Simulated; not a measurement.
## Run report: Ti3Al5, phonon calculation

Ti3Al5 (8 atoms in the cell), computed with DFT PBEsol, scalar-relativistic, plane waves, PAW, no spin polarisation.

The structure derives from a Materials Project entry. It belongs to a series of runs on one base structure; here: phonons at rest. Figures and captions count atoms from 1; the log counts them from 0 in places.

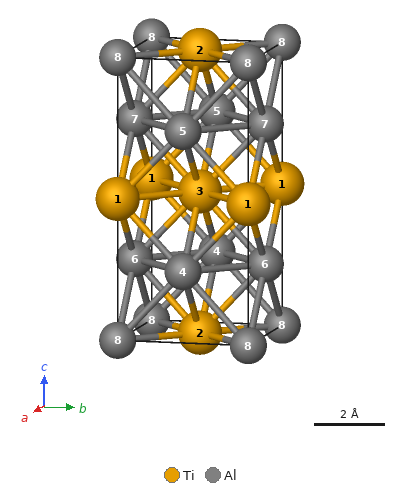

*The input geometry (ball-and-stick view of the cell of the calculation, seen slightly off an axis; atoms are numbered from 1 in the order of the input).*

Near neighbours in the crystal (not all of them lie inside the picture): Ti has 8 Al at 2.82 Å and 4 Ti at 2.75 Å; Ti has 12 Al at 2.75 to 2.85 Å; Al has 6 Al at 2.75 to 2.85 Å and 6 Ti at 2.82 to 2.85 Å; Al has 8 Al at 2.85 Å and 4 Ti at 2.75 Å.

## Input
```yaml
crystal:
  lattice:
    - [3.8946844131, 0.0, 0.0]
    - [0.0, 3.8946844131, 0.0]
    - [0.0, 0.0, 8.2610958237]
  atoms:
    - { symbol: Ti, position: [0.0, 0.0, 0.5] }
    - { symbol: Ti, position: [0.5, 0.5, 0.0] }
    - { symbol: Ti, position: [0.5, 0.5, 0.5] }
    - { symbol: Al, position: [0.0, 0.5, 0.2522764692] }
    - { symbol: Al, position: [0.0, 0.5, 0.7477235308] }
    - { symbol: Al, position: [0.5, 0.0, 0.2522764692] }
    - { symbol: Al, position: [0.5, 0.0, 0.7477235308] }
    - { symbol: Al, position: [0.0, 0.0, 0.0] }
basis:
  ecutwfc: 420
kpoints:
  mp_grid: { grid: [10, 10, 4] }
hamiltonian:
  xc: pbesol
scf:
  occupations: { method: fermi_dirac, width: 0.15 }
output:
  eigenvalues: true
phonons:
  method: dfpt
  eigenvectors: true
```

Machine: 2 threads of Arm Neoverse V2, 24 GiB of memory available, shared host.

Command:
```bash
dft run input.yaml --threads 2 --pin off --max-ram 6144MiB --backend cpu --events-out ev --progress --plain --runs-dir out
```

## Log
```
band count auto-derived: 36 (N_el = 51.0; filled up to band 26; 34 by the electrons, moments and atoms)
zone centre: on kpoints.mp_grid the ground state, and the responses unless they are solved on pairs of k-points, stand on 108 of the mesh's 400 k-points, reduced under 4 symmetry operations, with k and −k counted as one. Each operation leaves every solved displacement unchanged or reverses it
Engine: dft, aarch64-unknown-linux-gnu
Pseudopotentials: kind: paw
Pseudopotential: Ti, paw, valence charge 12, recommended cutoff 420 eV (normal), Ti.paw
Pseudopotential: Al, paw, valence charge 3, recommended cutoff 420 eV (normal), Al.paw
Functional definition: PBEsol
  exchange = pbesol_x
  correlation = pbesol_c
Crystal: 8 atoms, lattice volume = 125.309 Å³
Basis set: ecut = 420 eV, 2467 PW (Γ), exchange–correlation on 54×54×120 points (8 copies of the dense FFT grid, shifted against one another)
Bands: 36, of which v1, the nominal top of the filled ones, is band 26 counted from 1 (25 counted from 0)
Symmetry: 16 space group operations
k-points: 108 of 400 (irreducible under 4 space group operations, time reversal used)
Non-local potential: Ti, projectors of the file, l = 0: 3, l = 1: 2, l = 2: 3, l = 3: 1
Non-local potential: Al, projectors of the file, l = 0: 2, l = 1: 2, l = 2: 1
PAW form: soft (Blöchl's): semilocal exchange-correlation on the pseudo side does not see the compensation charge
PAW frozen core: Ti, regenerated for the run's functional, and the local potential with it (the file was generated under x = pbe(κ = 0.804, μ = 0.2195149727645171), c = pbe(β = 0.06672455060314922))
PAW frozen core: Al, regenerated for the run's functional, and the local potential with it (the file was generated under x = pbe(κ = 0.804, μ = 0.2195149727645171), c = pbe(β = 0.06672455060314922))
PAW one-centre angular grid: Ti, 590 points (default); XC on 64 Gauss nodes
PAW one-centre angular grid: Al, 110 points (default); XC on 64 Gauss nodes
Initial density: superposition of atomic densities (neutral atoms: chi_scale 0, normalization atom), corrected by the library's trained network
Initial wavefunctions: pseudopotential atomic-orbital guess
Functional: x = pbesol(κ = 0.804, μ = 0.12345679012345678), c = pbesol(β = 0.046)
SCF iter   1: F=—  HF=-10047.896793 eV  |F-HF|=—  |Δ(HF+E_count)|=         —  Δρ=1.18e-2  dr2=5.36e-1  ethr=1.77e-3  ⟨swp⟩=6.4  Hψ=17850  notcnv=0
preconditioner: auto → Kerker (q_TF=auto, 2.349 Å⁻¹)  [metal: Δε(μ)=0.007 eV  Ē_g=4.986 eV  σ=0.150 eV  W_gap=0.01  n_scr=30 (ndim 8)  ℏωp=17.2 eV  f_vac=0.000  D(μ)=5.02/eV (n_scr^D=38)]
SCF iter   2: F=—  HF=-10047.870666 eV  |F-HF|=—  |Δ(HF+E_count)|=   2.61e-2  Δρ=5.93e-3  dr2=1.49e-1  ethr=1.05e-3  ⟨swp⟩=1.3  Hψ=4796  notcnv=0
SCF iter   3: F=—  HF=-10047.861237 eV  |F-HF|=—  |Δ(HF+E_count)|=   9.43e-3  Δρ=6.04e-4  dr2=5.38e-4  ethr=2.92e-4  ⟨swp⟩=1.6  Hψ=3970  notcnv=0
SCF iter   4: F=—  HF=-10047.861192 eV  |F-HF|=—  |Δ(HF+E_count)|=   4.45e-5  Δρ=1.16e-4  dr2=4.28e-5  ethr=1.06e-6  ⟨swp⟩=2.0  Hψ=4932  notcnv=0
SCF iter   5: F=—  HF=-10047.861188 eV  |F-HF|=—  |Δ(HF+E_count)|=   4.38e-6  Δρ=2.59e-5  dr2=1.49e-6  ethr=8.39e-8  ⟨swp⟩=2.1  Hψ=4849  notcnv=0
SCF iter   6: F=—  HF=-10047.861185 eV  |F-HF|=—  |Δ(HF+E_count)|=   3.21e-6  Δρ=8.10e-6  dr2=1.07e-7  ethr=2.93e-9  ⟨swp⟩=2.0  Hψ=5277  notcnv=0
SCF iter   7: F=—  HF=-10047.861185 eV  |F-HF|=—  |Δ(HF+E_count)|=   2.41e-8  Δρ=1.45e-6  dr2=3.11e-9  ethr=2.10e-10  ⟨swp⟩=2.0  Hψ=5827  notcnv=0
SCF iter   8: F=—  HF=-10047.861185 eV  |F-HF|=—  |Δ(HF+E_count)|=  7.77e-10  Δρ=2.83e-7  dr2=1.30e-10  ethr=6.09e-12  ⟨swp⟩=2.0  Hψ=5442  notcnv=0
SCF iter   9: F=-10047.861185 eV  HF=-10047.861185 eV  |F-HF|=5.46e-12  |Δ(HF+E_count)|=  1.82e-11  Δρ=5.82e-8  dr2=5.79e-12  ethr=1.00e-12  ⟨swp⟩=5.6  Hψ=15611  notcnv=0
the search or the solves at the SCF's close seem to have found levels that the self-consistency loop had missed (the run counts 2). By its estimate they hold 1.84e-12 electrons. The energies and the density leave them out; if the run goes on with those levels, later outputs use occupations computed again with them
SCF 1 converged in 9 iterations: F = -10047.861185 eV  dr2 = 5.79e-12
  greatest PAW one-centre occupation: 0.999 electrons in one spin orbital (limit 2), on the Ti atom at site 0 (counted from 0), in its partial waves of l = 0
DFPT response loops at Γ: preconditioner auto → Kerker (q_TF=auto, 2.349 Å⁻¹) (partly filled bands, converged f_vac=0.000); β = 1.00, the filter's whole step (`scf.mixing.beta` (0.50) is not read by the response loops under this deck's `scf.mixing.preconditioner`; to damp them name `kerker` or `kerker_dos`, under which they read `scf.mixing.beta`, and type it under 1.00, their step now; both keys bind the ground state too); Broyden in place of MSR1
SCF converged after 9 iterations
Free energy (F): -10047.861185 eV
Harris-Foulkes:  -10047.861185 eV  (|F-HF|=5.46e-12)
Internal energy: -10047.475719 eV  (E = F + TS)
E sigma→0 (E₀):  -10047.668452 eV
Entropy (-TS):   -0.385465 eV (-48.183 meV/atom)
Fermi energy:    10.603197 eV
--- Per-component energies (eV) ---
  E_band       = -471.642828
  E_kinetic    = 940.338469
  E_local      = -3673.420661  (includes V_loc(G=0)·N_el)
  E_nonlocal   = 83.234111
  E_hartree    = 1613.179217
  E_xc         = -490.727139
  E_vxc        = -515.013340  (∫ρ·V_xc dr)
  E_paw        = -5343.935691  (= ΣΔE_a)
  E_vpaw       = -533.140266  (= ΣTr[D̂ρ^β])
  E_aug_tail   = 0.000345  (compensation charges beyond the density's cutoff)
  E_ewald      = -3176.658217
  E_core_change = 0.513848  (= ΣΔE_core)
  E_smearing   = -0.385465  (= −TS)
  E_closure    = -0.000000  (closes the sum)
  Σ components = -10047.861185   (vs F -10047.861185, Δ=0.00e0)
--- Band table (eV; the first three rows and the last of 108) ---
  k-point 0: bands = ["-45.8418", "-45.7239", "-45.3964", "-22.2578", "-22.2462", "-22.2462", "-22.2380", "-22.2030", "-22.2030", "-21.8623", "-21.6332", "-21.6332", "0.6960", "2.3916", "4.0556", "7.5233", "8.2400", "8.5832", "8.5832", "8.6641", "9.0213", "9.6086", "9.6086", "9.7549", "10.3925", "10.7677", "10.7677", "11.2633", "11.6102", "12.6394", "12.7804", "12.8016", "12.8016", "13.2656", "13.2656", "14.1871"]
  k-point 1: bands = ["-45.8418", "-45.7239", "-45.3964", "-22.2566", "-22.2462", "-22.2462", "-22.2392", "-22.2030", "-22.2030", "-21.8623", "-21.6332", "-21.6332", "0.8075", "2.0070", "4.6592", "7.2948", "7.5548", "8.5921", "8.6119", "8.6119", "9.4992", "9.4992", "9.6592", "9.7562", "10.5343", "10.9729", "10.9729", "11.2602", "11.2787", "12.7431", "12.7431", "12.8886", "12.9016", "12.9016", "12.9469", "14.1867"]
  k-point 2: bands = ["-45.8418", "-45.7239", "-45.3964", "-22.2553", "-22.2462", "-22.2462", "-22.2405", "-22.2030", "-22.2030", "-21.8623", "-21.6332", "-21.6332", "0.9840", "1.6412", "5.5424", "6.2801", "7.5899", "8.5184", "8.6450", "8.6450", "9.4006", "9.4006", "9.7575", "10.1586", "10.5156", "10.9695", "11.2107", "11.2107", "11.2571", "12.4549", "12.4549", "12.8166", "12.8166", "13.0456", "13.7126", "13.7539"]
  k-point 107: bands = ["-45.8399", "-45.7026", "-45.4144", "-22.2864", "-22.2864", "-22.2661", "-22.2661", "-22.2363", "-22.2360", "-21.8730", "-21.5843", "-21.5843", "4.6244", "5.3442", "5.3442", "6.0280", "6.0280", "6.0771", "6.4658", "6.6187", "8.1514", "8.1514", "9.5150", "9.5150", "9.5484", "9.7871", "10.0942", "11.9266", "11.9826", "12.2177", "12.4028", "12.5875", "12.8380", "12.9733", "13.2651", "13.2651"]
--- Phonons (Γ-DFPT): 11 representative perturbations + reference, on 108 of 400 k-points (Σ response iterations 33) ---
  k mesh reduced under 4 symmetry operations, with k and −k counted as one. Each operation leaves every solved displacement unchanged or reverses it
  ASR residual: 3.733e-3 → 0.000e0 eV/Å²; symmetrization residual: 5.040e-6 eV/Å²
  ASR residual per site (eV/Å²): 2.08e-3 3.73e-3 3.07e-3 6.37e-5 6.37e-5 6.37e-5 6.37e-5 9.99e-5
  Γ frequencies (cm⁻¹): 0.00 0.00 0.00 137.11 174.52 174.52 197.42 197.42 225.59 252.58 252.58 279.58 280.97 283.88 290.09 290.17 290.17 311.71 311.71 322.11 325.06 325.06 337.86 337.86
  non-analytic LO–TO correction: not included (Born effective charges unavailable; polar crystals: no LO–TO splitting at Γ)
```

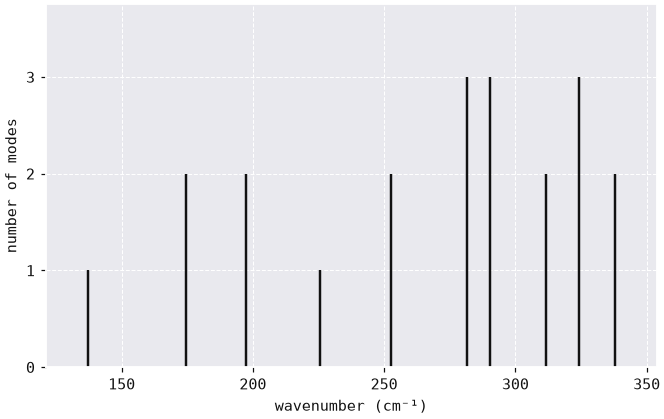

*Optical phonons at the zone centre (no LO–TO term); neighbouring modes closer than 3 cm⁻¹ are counted in one stick.*

21 modes from 137 to 338 cm⁻¹, none imaginary.

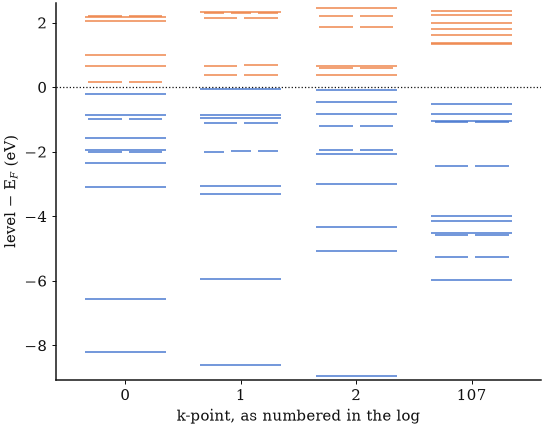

*Kohn–Sham levels near the Fermi level (dotted) at the few k-points that the log prints; levels within 0.02 eV of each other stand side by side.*

The system is metallic on the full mesh.

## Key numbers

```json
{"quantity": "outcome", "value": "converged"}
{"quantity": "space group (tolerance 0.01 Å)", "value": "P4/mmm (123)"}
{"quantity": "electrons treated", "value": "51"}
{"quantity": "free energy", "value": "−10047.8612 eV"}
{"quantity": "Fermi energy", "value": "10.603 eV"}
{"quantity": "gap on the k-point mesh", "value": "none (metallic)"}
{"quantity": "wall time", "value": "4.2 min (CPU time 8.4 min)"}
{"quantity": "peak memory", "value": "1.9 GiB"}
```

Results are sensitive to the k-point mesh.
